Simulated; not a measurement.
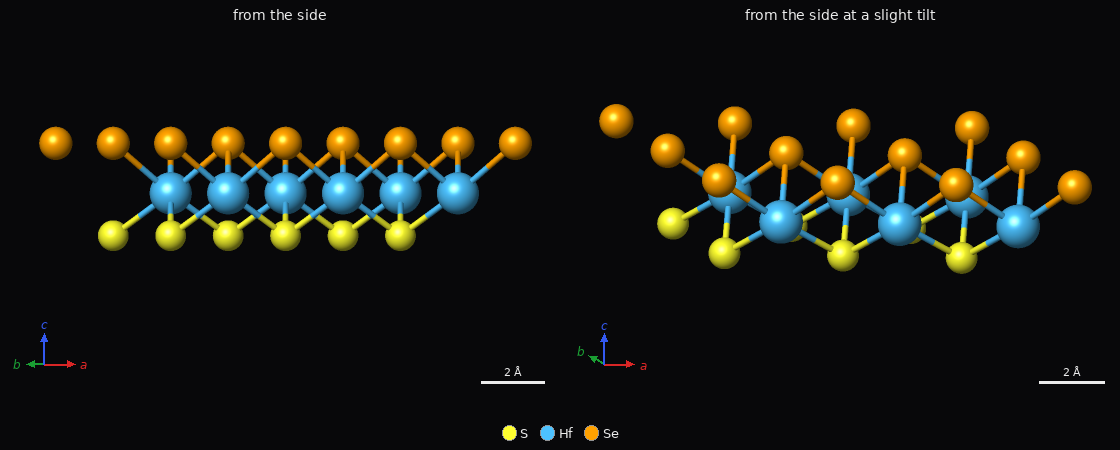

A ball-and-stick picture of a periodic sheet, seen from the side and from the side at a slight tilt. The surface normal points up in side views; the vacuum is left out. 3×2 cells are drawn in the plane, with atoms at the edges repeated.

The cell holds 1 Hf, 1 Se, 1 S.

> Give the termination of both faces.

The top face ends in Se, the bottom face in S. The faces differ, so the slab can carry a dipole.

> How far apart are the outermost atoms along the normal?

About 3.0 Å from the lowest to the highest atom.

> Give the sequence of planes from the top.

Three planes: Se / Hf / S.

> Describe the bonding.

S is linked to three Hf in a trigonal pyramidal arrangement at about 2.6 Å. Hf is coordinated by three S and three Se in a distorted octahedral arrangement (about 2.6 Å to S, 2.7 Å to Se). Each Se atom is coordinated by three Hf in a trigonal pyramidal arrangement at about 2.7 Å. Some metal-metal contacts may not be counted. The contacts within bonding distance build HfSeS layers parallel to the surface.

It goes back to a structure based on an entry of the Materials Project, from which a slab or single sheet was cut. The cell was then strained or its atoms displaced on purpose. The atoms were relaxed in a fixed cell with DFT PBE+D3(BJ), scalar-relativistic, plane waves, PAW.

Timing: the PBE+D3(BJ) relaxation behind this (3 atoms in its input) took 1.8 min on 2 threads (processor not recorded). The command was `dft run input.yaml --threads 2 --pin off --max-ram 6144MiB --backend cpu --events-out ev --progress --plain --runs-dir out`. The program was a development build.
